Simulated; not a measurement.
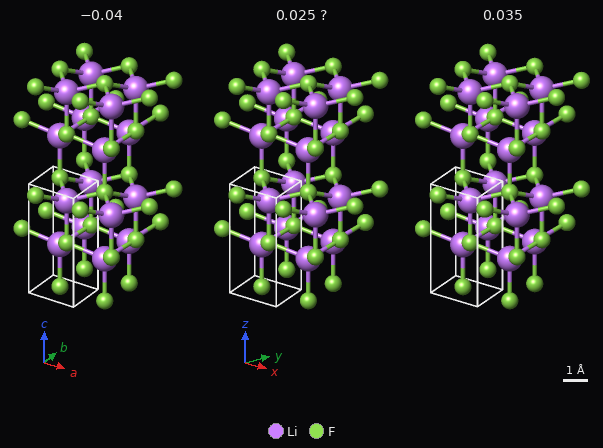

Energy scan for solid LiF (P6_3mc), in which the cell is strained in shear in the xy plane, with the atoms kept at their fractional coordinates. x, y and z are the Cartesian axes of the input. Style: ball-and-stick. Shown: the cell of the calculation, repeated 2 × 2 × 2 with one cell outlined, slightly off an axis.

These are results of an electronic-structure code, DFT LDA, scalar-relativistic, plane waves, PAW, not measurements. Set-up: plane-wave cutoff 420 eV; k-point mesh 9 × 9 × 6; occupations gaussian; smearing width 0.05 eV; no spin polarisation. Energies (free energies at the smearing named) are counted from the cell as listed in its source, which wasn't relaxed.

```tsv
engineering shear strain	energy change (meV/atom)
−0.040	1.79
−0.020	0.41
0.000	0.00
0.005	0.01
0.010	0.08
0.015	0.21
0.025	?
0.030	1.00
0.035	1.37
```

Q: Estimate the missing energy from the other rows, and compare with the calculation.

A: A straight line between the two neighbours gives 0.74 meV/atom. A cubic through the four nearest rows (0.010, 0.015, 0.030, 0.035) gives, with Lagrange weights, (−0.2000)(0.08) + (0.5000)(0.21) + (1.0000)(1.00) + (−0.3000)(1.37) = 0.68 meV/atom. The calculation gives 0.68 meV/atom, so the cubic is right to the digits shown and the straight line 0.06 meV/atom too high, as the curve bends upwards here.

The whole profile:

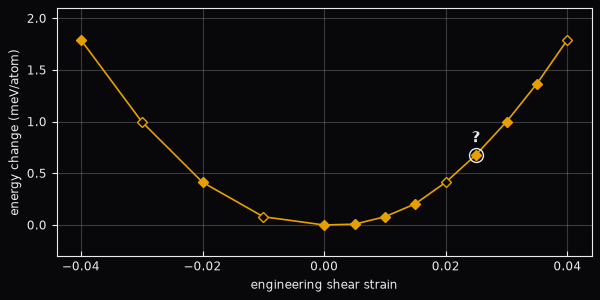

Cost: 9 of the runs behind this (LDA single point; inputs of 4 atoms) took 1.5 to 6.2 s of wall time each (median 4.7 s), on one thread (processor not recorded). The program was a development build.
